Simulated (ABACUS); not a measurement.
# BaMn2As2: single-point calculation

System: BaMn2As2 (5 atoms in the cell).
Method: Kohn-Sham DFT of a periodic cell, PBE, PseudoDojo NC SR 0.4.1 PBE standard (ABACUS 3.10.1).

The structure derives from a Materials Project entry.

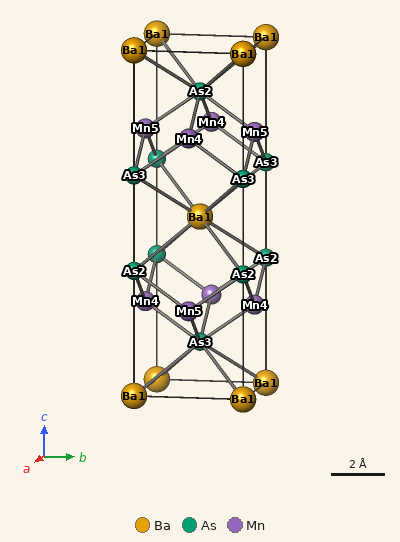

Figure 1. The structure as given in the input (ball-and-stick view of the cell 2 times as large as that of the calculation, set on its symmetry axes, seen slightly off an axis; atoms are numbered from 1 in the order of the input). An atom can appear more than once, as a periodic image.

**The input**
```
INPUT_PARAMETERS
suffix              BaMn2As2
calculation         scf
basis_type          lcao
pseudo_dir          ./
orbital_dir         ./
symmetry            1
dft_functional      pbe
pseudo_rcut         7
nspin               2
nbands              46
ks_solver           genelpa
smearing_method     fd
smearing_sigma      0.00367493
scf_thr             1e-07
scf_nmax            50
mixing_type         broyden
mixing_beta         0.4
cal_force           1
cal_stress          1
out_mul             1
encut               100
```

**File STRU**
```
ATOMIC_SPECIES
Ba 137.3270 Ba.upf
As 74.9216 As.upf
Mn 54.9380 Mn.upf

NUMERICAL_ORBITAL
Ba_confined-atom_9au_3s2p2d.orb
As_confined-atom_7au_2s2p2d.orb
Mn_confined-atom_7au_3s2p2d1f.orb

LATTICE_CONSTANT
1.8897261246

LATTICE_VECTORS
-2.1318397545 2.1318397545 6.6904855244
2.1318397545 -2.1318397545 6.6904855244
2.1318397545 2.1318397545 -6.6904855244

ATOMIC_POSITIONS
Direct

Ba
0.0
1
0.0000000000 0.0000000000 0.0000000000 1 1 1 mag 0

As
0.0
2
0.3619232800 0.3619232800 0.0000000000 1 1 1 mag 0
0.6380767200 0.6380767200 0.0000000000 1 1 1 mag 0

Mn
0.0
2
0.2500000000 0.7500000000 0.5000000000 1 1 1 mag 4
0.7500000000 0.2500000000 0.5000000000 1 1 1 mag 4
```

**File KPT**
```
K_POINTS
0
Gamma
6 6 6 0 0 0
```

Command:
```bash
OMP_NUM_THREADS=4 abacus > log
```

**Output**
```
ABACUS v3.10.1

               Atomic-orbital Based Ab-initio Computation at UStc

 THE PARAMETER NAME 'encut' IS NOT USED!

 !!!!!!!!!!!!!!!!!!!!!!!!!!!!!!!!!!!!!!!!!!!!!!!!!!!!!!!!!
                         NOTICE
 !!!!!!!!!!!!!!!!!!!!!!!!!!!!!!!!!!!!!!!!!!!!!!!!!!!!!!!!!

 Bad parameter, please check the input parameters in file INPUT
 CHECK IN FILE : warning.log

 !!!!!!!!!!!!!!!!!!!!!!!!!!!!!!!!!!!!!!!!!!!!!!!!!!!!!!!!!
                         NOTICE
 !!!!!!!!!!!!!!!!!!!!!!!!!!!!!!!!!!!!!!!!!!!!!!!!!!!!!!!!!
```

**Standard output**
```
ABACUS v3.10.1

               Atomic-orbital Based Ab-initio Computation at UStc

 THE PARAMETER NAME 'encut' IS NOT USED!

 !!!!!!!!!!!!!!!!!!!!!!!!!!!!!!!!!!!!!!!!!!!!!!!!!!!!!!!!!
                         NOTICE
 !!!!!!!!!!!!!!!!!!!!!!!!!!!!!!!!!!!!!!!!!!!!!!!!!!!!!!!!!

 Bad parameter, please check the input parameters in file INPUT
 CHECK IN FILE : warning.log

 !!!!!!!!!!!!!!!!!!!!!!!!!!!!!!!!!!!!!!!!!!!!!!!!!!!!!!!!!
                         NOTICE
 !!!!!!!!!!!!!!!!!!!!!!!!!!!!!!!!!!!!!!!!!!!!!!!!!!!!!!!!!
```

**What the run reported**

```json
{"quantity": "outcome", "value": "refused by the program"}
{"quantity": "space group (tolerance 0.01 Å)", "value": "I4/mmm (139)"}
{"quantity": "electrons treated", "value": "70"}
{"quantity": "hardware", "value": "4 threads of AMD EPYC (Zen 5), 32 GiB of memory available, shared host"}
```

**What went wrong**

Some settings of this run were drawn to be unusual or wrong (encut set to 100; ecutwfc removed). The program refused the input: “Bad parameter, please check the input parameters in file INPUT”

Time and hardware: the PBE single point behind this (5 atoms in its input) lasted 0.18 s of wall time on 4 threads of AMD EPYC 9R45 (Zen 5). The machine was shared, so the time is rough.
